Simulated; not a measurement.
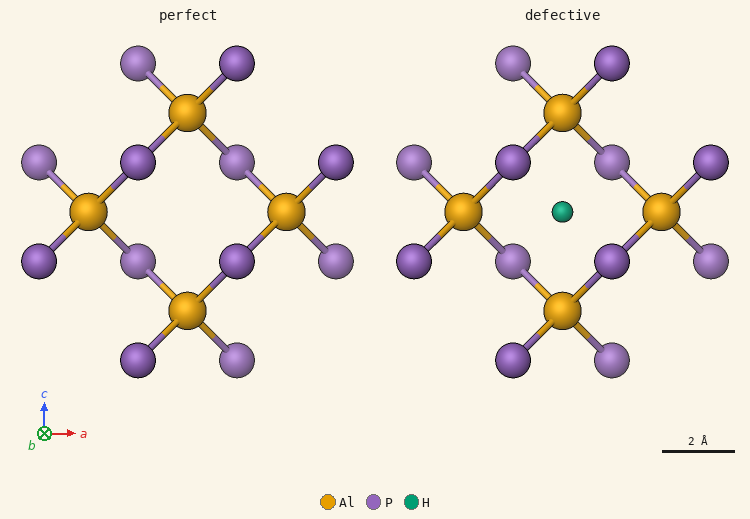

Left: perfect AlP. Right: the same region with one point defect, after relaxing the atoms in a supercell of 32 sites. Style: ball-and-stick. Shown: the atoms within 4.6 Å of one point, in a slice 4.2 Å thick across the line of sight, along the b axis.

All numbers below come from an electronic-structure code, DFT PBE, scalar-relativistic, plane waves, PAW. Settings: plane-wave cutoff 420 eV; k-point mesh 2 × 2 × 2; occupations gaussian; smearing width 0.01 eV; mesh shifted by (0.5, 0.5, 0.5); collinear spin. The cell is small and the k-mesh coarse, so the numbers are rough. The axes drawn are those of the host's conventional cell.

Q: What kind of defect was made?

A: An extra hydrogen atom is put between the host's atoms (an interstitial).

The charge state of the cell is 0.

Q: How does the lattice respond?

A: The H atom starts at a place that has, in the undisturbed host, about 4 P at 2.38 Å, 6 Al at 2.75 Å around it and ends with 4 P at 2.39 Å, 6 Al at 2.75 Å. The cell's net moment is 1.00 μB. At a tolerance of 0.02 Å the relaxed supercell has space group I-43m.

Wall-clock times, where recorded: PBE single point (32 atoms), 3.9 s on 4 threads of Arm Neoverse V1; PBE relaxation (33 atoms), 35 s on 4 threads (processor not recorded). Each time covers all that its run computed. Some machines were shared, and the program was a development build.
